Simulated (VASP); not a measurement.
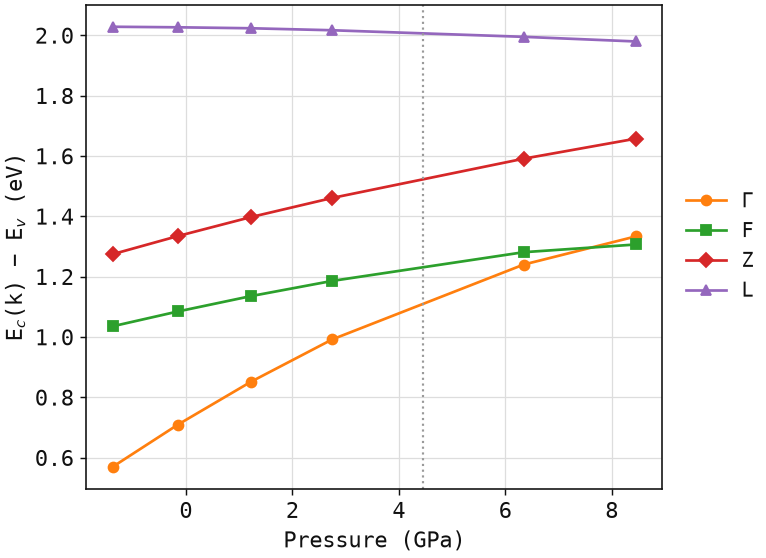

Lowest conduction level at each named k point, counted from the valence-band top at Γ. In reduced coordinates of the cell that was run, F is (0.5, 0.5, 0), Z is (0.5, 0.5, 0.5) and L is (0.5, 0, 0). One run is left out (dotted line).

System: Ga$_{2}$AsP, space group R3m (No. 160), 4 atoms in the primitive cell. The cell is scaled at fixed shape and fractional positions. At 21.46 Å³/atom, a = 3.930 Å, c = 19.252 Å (hexagonal axes). Method: PBE, VASP PAW PBE potentials, release 64 (As, Ga_d, P), no spin polarisation, no spin-orbit coupling, 8×8×8 k mesh, 520 eV cutoff, Fermi-Dirac smearing of 0.05 eV (VASP 6.6.1).

| pressure | Γ (eV) | F (eV) | Z (eV) | L (eV) | volume (Å³/atom) |
| --- | --- | --- | --- | --- | --- |
| −1.4 GPa | 0.57 | 1.04 | 1.27 | 2.03 | 22.75 |
| −0.1 GPa | 0.71 | 1.08 | 1.33 | 2.03 | 22.32 |
| 1.2 GPa | 0.85 | 1.14 | 1.40 | 2.02 | 21.89 |
| 2.7 GPa | 0.99 | 1.19 | 1.46 | 2.02 | 21.46 |
| 6.3 GPa | 1.24 | 1.28 | 1.59 | 2.00 | 20.60 |
| 8.5 GPa | 1.33 | 1.31 | 1.66 | 1.98 | 20.17 |

Question: Fill in the row for 4.5 GPa.

Answer: Fits through the other points give 1.12 eV at Γ (a parabola), 1.24 eV at F (a parabola), 1.53 eV at Z (a parabola) and 2.00 eV at L (a straight line). The run itself gives 1.13, 1.24, 1.53 and 2.01 eV, within 0.01 eV of the estimates.

Spin-orbit coupling is left out, which matters for As. LDA, GGA and most meta-GGA functionals understate gaps. The cell comes from a database of computed structures, and whether it is the stable form of this composition wasn't checked.

Wall time of the runs with 4 atoms in the input: PBE equation of state (6 runs), 5.1 to 8.9 min each; PBE single point, 6 min. They ran on one MPI rank of Intel Xeon Platinum 8488C (Sapphire Rapids). Launch command: `mpirun -np 1 vasp_std > vasp.out`. Each time covers all that its run computed. The hosts were shared with other jobs.
